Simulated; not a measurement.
# Single-point calculation, with input and output: Ta₂O₅ (part 1 of 2)

- system: Ta₂O₅ (P2/m, 28 atoms in the cell)
- method: DFT PBEsol, scalar-relativistic, plane waves, PAW, no spin polarisation

The structure derives from a Materials Project entry. It belongs to a series of runs on one base structure; here: the perfect crystal in a cell of 28 atoms. Figures and captions count atoms from 1; the log counts them from 0 in places.

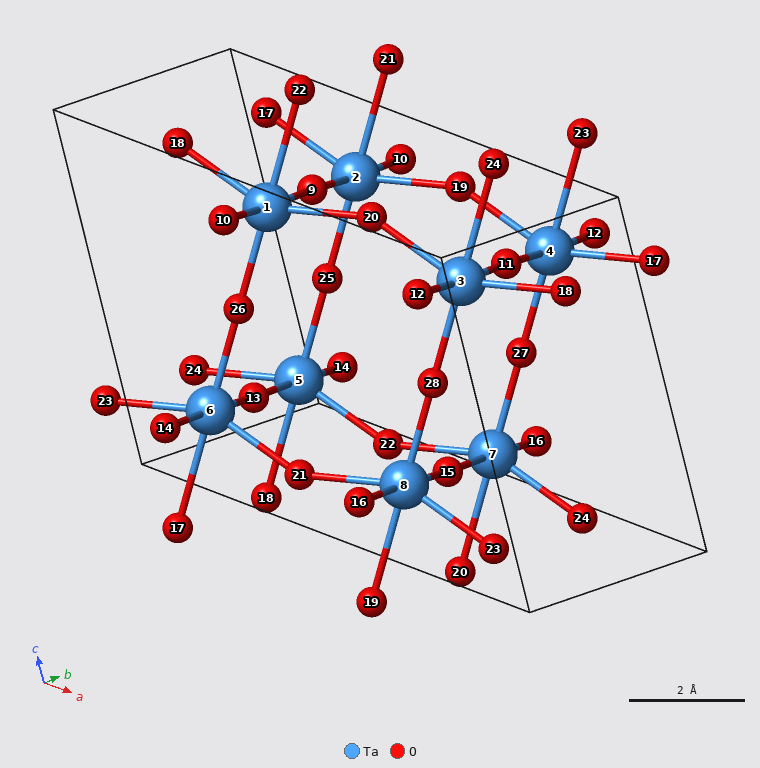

Fig. 1: The structure as given in the input (ball-and-stick view of the cell of the calculation, seen slightly off an axis; bonded neighbours outside the cell are drawn too; atoms are numbered from 1 in the order of the input). An atom can appear more than once, as a periodic image.

Key numbers

| quantity | value |
| --- | --- |
| outcome | converged |
| space group (tolerance 0.01 Å) | P2/m (10) |
| electrons treated | 224 |
| free energy | −89698.1344 eV |
| Fermi energy | 8.101 eV |
| gap on the k-point mesh | 2.15 eV |
| pressure | 0.05 GPa |
| largest force (length of the vector) | 0.047 eV/Å |
| hardware | 4 threads of Arm Neoverse V1, 24 GiB of memory available, shared host |
| wall time | 8.7 s (CPU time 31 s) |
| peak memory | 1.3 GiB |

Spin–orbit coupling is left out, which matters for Ta.

The input
```yaml
crystal:
  lattice:
    - [7.6787604984, 0.0, -0.0547782483]
    - [0.0, 7.7196492013, 0.0]
    - [-1.8645332644, -3.8598246007, 6.5173206419]
  atoms:
    - { symbol: Ta, position: [0.3231828415, 0.396077367, 0.792154734] }
    - { symbol: Ta, position: [0.3231828415, 0.896077367, 0.792154734] }
    - { symbol: Ta, position: [0.8231828415, 0.396077367, 0.792154734] }
    - { symbol: Ta, position: [0.8231828415, 0.896077367, 0.792154734] }
    - { symbol: Ta, position: [0.1768171585, 0.603922633, 0.207845266] }
    - { symbol: Ta, position: [0.1768171585, 0.103922633, 0.207845266] }
    - { symbol: Ta, position: [0.6768171585, 0.603922633, 0.207845266] }
    - { symbol: Ta, position: [0.6768171585, 0.103922633, 0.207845266] }
    - { symbol: O, position: [0.3252726008, 0.6495345274, 0.7990690548] }
    - { symbol: O, position: [0.3252726008, 0.1495345274, 0.7990690548] }
    - { symbol: O, position: [0.8252726008, 0.6495345274, 0.7990690548] }
    - { symbol: O, position: [0.8252726008, 0.1495345274, 0.7990690548] }
    - { symbol: O, position: [0.1747273992, 0.3504654726, 0.2009309452] }
    - { symbol: O, position: [0.1747273992, 0.8504654726, 0.2009309452] }
    - { symbol: O, position: [0.6747273992, 0.3504654726, 0.2009309452] }
    - { symbol: O, position: [0.6747273992, 0.8504654726, 0.2009309452] }
    - { symbol: O, position: [0.0927510074, 0.9351474114, 0.8702948228] }
    - { symbol: O, position: [0.0927510074, 0.4351474114, 0.8702948228] }
    - { symbol: O, position: [0.5927510074, 0.9351474114, 0.8702948228] }
    - { symbol: O, position: [0.5927510074, 0.4351474114, 0.8702948228] }
    - { symbol: O, position: [0.4072489926, 0.0648525886, 0.1297051772] }
    - { symbol: O, position: [0.4072489926, 0.5648525886, 0.1297051772] }
    - { symbol: O, position: [0.9072489926, 0.0648525886, 0.1297051772] }
    - { symbol: O, position: [0.9072489926, 0.5648525886, 0.1297051772] }
    - { symbol: O, position: [0.25, 0.75, 0.5] }
    - { symbol: O, position: [0.25, 0.25, 0.5] }
    - { symbol: O, position: [0.75, 0.75, 0.5] }
    - { symbol: O, position: [0.75, 0.25, 0.5] }
basis:
  ecutwfc: 420
  xc_grid: 2
kpoints:
  mp_grid: { grid: [2, 2, 2], shift: [0.0, 0.0, 0.0] }
hamiltonian:
  xc: pbesol
scf:
  occupations: { method: gaussian, width: 0.01 }
output:
  forces: true
  stress: true
  eigenvalues: true
  write_density: true
  write_potential: true
  elf: true
  volumetric_format: npy
```

Launched with:
```bash
dft run input.yaml --threads 4 --pin off --max-ram 10240MiB --backend cpu --events-out ev --progress --plain --runs-dir out
```

The program's output
```
Engine: dft, aarch64-unknown-linux-gnu
Pseudopotentials: kind: paw
Pseudopotential: Ta, paw, valence charge 13, recommended cutoff 420 eV (normal), Ta.paw
Pseudopotential: O, paw, valence charge 6, recommended cutoff 420 eV (normal), O.paw
Functional definition: PBEsol
  exchange = pbesol_x
  correlation = pbesol_c
Crystal: 28 atoms, lattice volume = 385.541 Å³
Basis set: ecut = 420 eV, 7521 PW (Γ), exchange–correlation on 108×108×108 points (8 copies of the dense FFT grid, shifted against one another)
Bands: 140, of which v1, the nominal top of the filled ones, is band 112 counted from 1 (111 counted from 0)
Symmetry: 16 space group operations
Space group: P2/m (ITA 10), of the structure as read, at distance tolerance 7.3e-5 Å
k-points: 6 of 8
Non-local potential: Ta, projectors of the file, l = 0: 3, l = 1: 2, l = 2: 2, l = 3: 1
Non-local potential: O, projectors of the file, l = 0: 2, l = 1: 2, l = 2: 1
PAW form: soft (Blöchl's): semilocal exchange-correlation on the pseudo side does not see the compensation charge
PAW frozen core: Ta, regenerated for the run's functional, and the local potential with it (the file was generated under x = pbe(κ = 0.804, μ = 0.2195149727645171), c = pbe(β = 0.06672455060314922))
PAW frozen core: O, regenerated for the run's functional, and the local potential with it (the file was generated under x = pbe(κ = 0.804, μ = 0.2195149727645171), c = pbe(β = 0.06672455060314922))
PAW one-centre angular grid: Ta, 590 points (default); XC on 64 Gauss nodes
PAW one-centre angular grid: O, 110 points (default); XC on 64 Gauss nodes
Initial density: superposition of atomic densities (neutral atoms: chi_scale 0, normalization atom), corrected by the library's trained network
Initial wavefunctions: pseudopotential atomic-orbital guess
Functional: x = pbesol(κ = 0.804, μ = 0.12345679012345678), c = pbesol(β = 0.046)
SCF iter   1: F=—  HF=-89698.348335 eV  |F-HF|=—  |Δ(HF+E_count)|=         —  Δρ=1.68e-2  dr2=9.13e-1  ethr=1.77e-3  ⟨swp⟩=6.2  Hψ=3092  notcnv=0  defer=90
preconditioner: auto → Resta (q_TF=auto, 2.492 Å⁻¹)  ε∞=5.5  [insulator: Δε(μ)=1.901 eV  Ē_g=11.283 eV  σ=0.010 eV  W_gap=1.00  n_scr=98 (ndim 8)  ℏωp=23.9 eV  f_vac=0.159  D(μ)=0.00/eV (n_scr^D=0)  ε∞_Penn≈5.5]
SCF iter   2: F=—  HF=-89698.143591 eV  |F-HF|=—  |Δ(HF+E_count)|=   2.05e-1  Δρ=4.22e-3  dr2=5.01e-2  ethr=4.07e-4  ⟨swp⟩=2.0  Hψ=1381  notcnv=0  defer=136
SCF iter   3: F=—  HF=-89698.134723 eV  |F-HF|=—  |Δ(HF+E_count)|=   8.87e-3  Δρ=1.40e-3  dr2=5.55e-3  ethr=2.23e-5  ⟨swp⟩=2.2  Hψ=1141  notcnv=0  defer=136
SCF iter   4: F=—  HF=-89698.135423 eV  |F-HF|=—  |Δ(HF+E_count)|=   7.00e-4  Δρ=7.18e-4  dr2=1.75e-3  ethr=2.48e-6  ⟨swp⟩=2.2  Hψ=1306  notcnv=0  defer=136
SCF iter   5: F=—  HF=-89698.135136 eV  |F-HF|=—  |Δ(HF+E_count)|=   2.87e-4  Δρ=1.43e-4  dr2=8.16e-5  ethr=7.83e-7  ⟨swp⟩=2.0  Hψ=1184  notcnv=0  defer=136
SCF iter   6: F=—  HF=-89698.134344 eV  |F-HF|=—  |Δ(HF+E_count)|=   7.91e-4  Δρ=4.97e-5  dr2=1.30e-5  ethr=3.64e-8  ⟨swp⟩=2.0  Hψ=1155  notcnv=0  defer=136
SCF iter   7: F=—  HF=-89698.134352 eV  |F-HF|=—  |Δ(HF+E_count)|=   7.76e-6  Δρ=2.90e-5  dr2=3.66e-6  ethr=5.81e-9  ⟨swp⟩=2.0  Hψ=1138  notcnv=0  defer=136
SCF iter   8: F=—  HF=-89698.134355 eV  |F-HF|=—  |Δ(HF+E_count)|=   2.97e-6  Δρ=2.12e-5  dr2=1.59e-6  ethr=1.63e-9  ⟨swp⟩=2.3  Hψ=1174  notcnv=0  defer=136
SCF iter   9: F=—  HF=-89698.134356 eV  |F-HF|=—  |Δ(HF+E_count)|=   4.54e-7  Δρ=5.60e-6  dr2=1.46e-7  ethr=7.11e-10  ⟨swp⟩=2.0  Hψ=1136  notcnv=0  defer=136
SCF iter  10: F=-89698.134356 eV  HF=-89698.134356 eV  |F-HF|=1.81e-8  |Δ(HF+E_count)|=   3.54e-7  Δρ=1.06e-6  dr2=7.91e-9  ethr=4.46e-11  ⟨swp⟩=15.7  Hψ=6141  notcnv=0
SCF 1 converged in 10 iterations: F = -89698.134356 eV  dr2 = 7.91e-9
  greatest PAW one-centre occupation: 1.000 electrons in one spin orbital (limit 2), on the Ta atom at site 7 (counted from 0), in its partial waves of l = 0
```

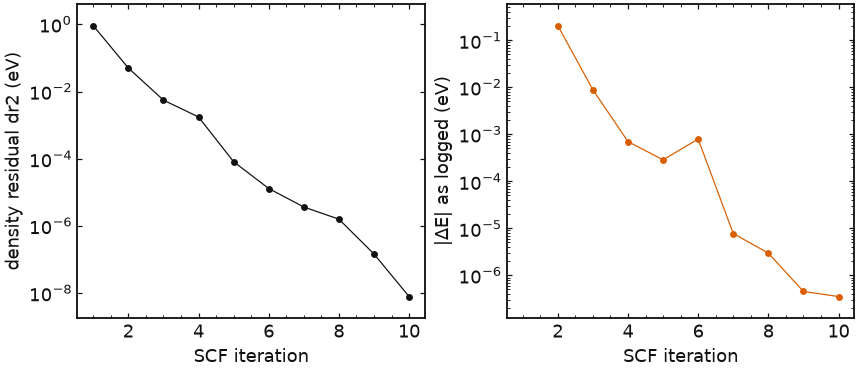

Fig. 2: Convergence of the self-consistent field: density residual dr2 and size of the energy change against the SCF iteration. The residual falls at every step.

```
SCF converged after 10 iterations
Free energy (F): -89698.134356 eV
Harris-Foulkes:  -89698.134356 eV  (|F-HF|=1.81e-8)
Internal energy: -89698.134356 eV  (E = F + TS)
E sigma→0 (E₀):  -89698.134356 eV
Fermi energy:    8.100854 eV
--- Per-component energies (eV) ---
  E_band       = -2199.405588
  E_kinetic    = 6393.713914
  E_local      = -17687.331622  (includes V_loc(G=0)·N_el)
  E_nonlocal   = 1103.272134
  E_hartree    = 6554.597790
  E_xc         = -3176.279257
  E_vxc        = -3477.568645  (∫ρ·V_xc dr)
  E_paw        = -69232.056123  (= ΣΔE_a)
  E_vpaw       = -1640.740737  (= ΣTr[D̂ρ^β])
  E_aug_tail   = 0.049419  (compensation charges beyond the density's cutoff)
  E_ewald      = -13656.515540
  E_core_change = 2.414930  (= ΣΔE_core)
  E_smearing   = -0.000000  (= −TS)
  E_closure    = -0.000000  (closes the sum)
  Σ components = -89698.134356   (vs F -89698.134356, Δ=0.00e0)
--- Forces (eV/Å), atoms counted from 1 ---
  atom   1  Ta    -0.00466526     0.00000000    -0.04104657
  atom   2  Ta    -0.00466526     0.00000000    -0.04104657
  atom   3  Ta    -0.00466526     0.00000000    -0.04104657
  atom   4  Ta    -0.00466526     0.00000000    -0.04104657
  atom   5  Ta     0.00466526    -0.00000000     0.04104657
  atom   6  Ta     0.00466526    -0.00000000     0.04104657
  atom   7  Ta     0.00466526    -0.00000000     0.04104657
  atom   8  Ta     0.00466526    -0.00000000     0.04104657
  atom   9  O      0.00355544    -0.00000000     0.04701811
  atom  10  O      0.00355544    -0.00000000     0.04701811
  atom  11  O      0.00355544    -0.00000000     0.04701811
  atom  12  O      0.00355544    -0.00000000     0.04701811
  atom  13  O     -0.00355544     0.00000000    -0.04701811
  atom  14  O     -0.00355544     0.00000000    -0.04701811
  atom  15  O     -0.00355544     0.00000000    -0.04701811
  atom  16  O     -0.00355544     0.00000000    -0.04701811
  atom  17  O     -0.00068330     0.00000000    -0.00004296
  atom  18  O     -0.00068330     0.00000000    -0.00004296
  atom  19  O     -0.00068330     0.00000000    -0.00004296
  atom  20  O     -0.00068330     0.00000000    -0.00004296
  atom  21  O      0.00068330    -0.00000000     0.00004296
  atom  22  O      0.00068330    -0.00000000     0.00004296
  atom  23  O      0.00068330    -0.00000000     0.00004296
  atom  24  O      0.00068330    -0.00000000     0.00004296
  atom  25  O     -0.00000000    -0.00000000    -0.00000000
  atom  26  O      0.00000000    -0.00000000    -0.00000000
  atom  27  O      0.00000000    -0.00000000     0.00000000
  atom  28  O      0.00000000    -0.00000000    -0.00000000
  max |Σ_I F_I| component: 2.77e-17 eV/Å
--- Stress (GPa, compression-positive) ---
        0.096975       0.000000      -0.007969
        0.000000       0.062351       0.000000
       -0.007969       0.000000      -0.014278
  P = ⅓ Tr σ = 0.0483 GPa (0.483 kbar)
--- Band table (eV; the first three rows and the last of 6) ---
```
